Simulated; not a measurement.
Cd

```
Cd
1.0
     2.51735   -2.51735    0.00000
     2.51735    2.51735    0.00000
     0.00000    0.00000    3.42209
Cd
2
Cartesian
  0.0000 0.0000 0.0000
  2.5174 0.0000 1.7110
```

Space group I4/mmm; a cell that goes back to a database of computed crystals (as listed there, or changed since), not necessarily the ambient phase; computed pressure about 3 GPa in this cell.

The calculation used an electronic-structure code, DFT PBE, scalar-relativistic, plane waves, PAW.

What will maps of the valence pseudo-density and electron localisation function show?

Cd–Cd (3.04 Å): the density is about 0.17 e/Å³ at the midpoint; the ELF is about 0.20 at the midpoint; no shared electron pair shows on this line.

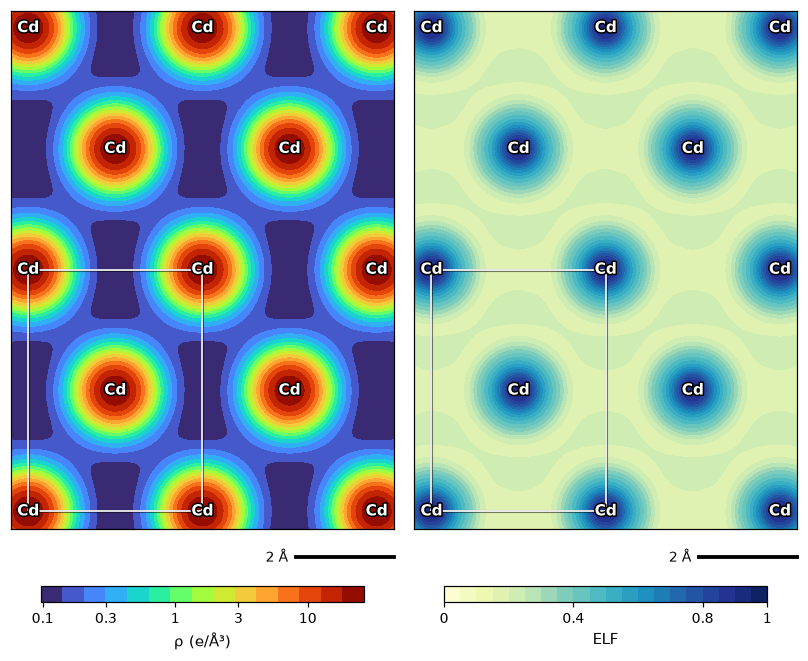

Computed valence pseudo-density and electron localisation function on the (101̄) plane of the conventional cell, in this order. 

Cost: the PBE single point behind this took 7.5 s (wall time) on one thread of Arm Neoverse V2, with a peak memory of 0.38 GiB. The host was shared, and the program was a development build.
